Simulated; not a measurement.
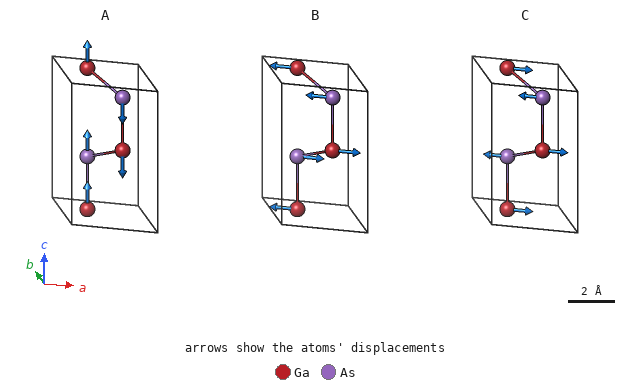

Modes of solid GaAs, space group P6₃mc (No. 186), at the zone centre (one member of each degenerate set). The blue arrows are the displacements of the atoms (eigenvector over the root of the mass), of arbitrary overall length and sign. The picture is a ball-and-stick view of the cell of the calculation, seen slightly off an axis.

Method: DFT PBEsol, scalar-relativistic, plane waves, PAW.

Frequencies are those without the non-analytic (LO–TO) term.

> Which are infrared-active and which Raman-active?

A is B₁, silent by symmetry (neither infrared- nor Raman-active) (202 cm⁻¹). B is E₂, Raman-active by symmetry (54 cm⁻¹). C is E₁, infrared- and Raman-active by symmetry (263 cm⁻¹).

Run time: the PBEsol phonon run behind this took 7.3 min on one thread of AMD EPYC 9R45 (Zen 5), with a peak memory of 2.7 GiB. The host was shared, so the time is rough. The program was a development build.
